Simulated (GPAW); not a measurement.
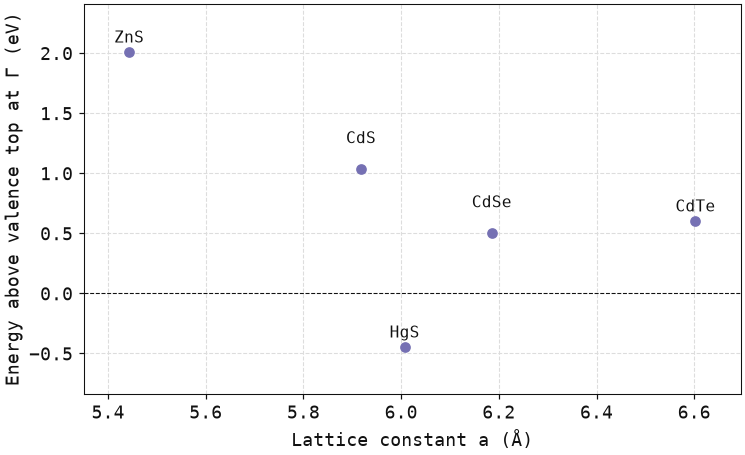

Lowest conduction level at Γ, counted from the valence-band top at Γ, for five zincblende crystals against the lattice constant, each in the cell that this method relaxed. A negative value at Γ means that the s-like level, then filled, lies under the p-like triplet: the bands are inverted and there is no gap. All by GPAW with PBE, without spin-orbit coupling, no moments; potentials: GPAW PAW data sets (gpaw-data 1.2.1).

Does the value at Γ follow the lattice constant?

No: there is no clear trend (correlation −0.58). More than one element changes from compound to compound, so size isn't the only cause. The lowest value is −0.44 eV (HgS) and the highest 2.01 eV (ZnS).

```csv
compound,a (Å),k mesh,Γ (eV)
ZnS,5.443,9×9×9,2.01
CdS,5.918,8×8×8,1.03
HgS,6.007,8×8×8,−0.44
CdSe,6.186,8×8×8,0.50
CdTe,6.603,7×7×7,0.61
```

Later steps reuse the first step's grids. Spin-orbit coupling is left out, which matters for Hg, Te and Se. LDA, GGA and most meta-GGA functionals understate gaps. The usual form of CdS is wurtzite, though both occur. The usual form of HgS is cinnabar. The usual form of CdSe is wurtzite, though both occur. Whether the bands of zincblende HgS are inverted is disputed; GW and measurements point to a positive gap.

Time and hardware: 5 timed runs behind this (PBE cell relaxation; inputs of 2 atoms) needed 45 s to 2.8 min of wall time each (median 59 s), on one thread of Arm Neoverse V1. The hosts were shared, so the times are rough.
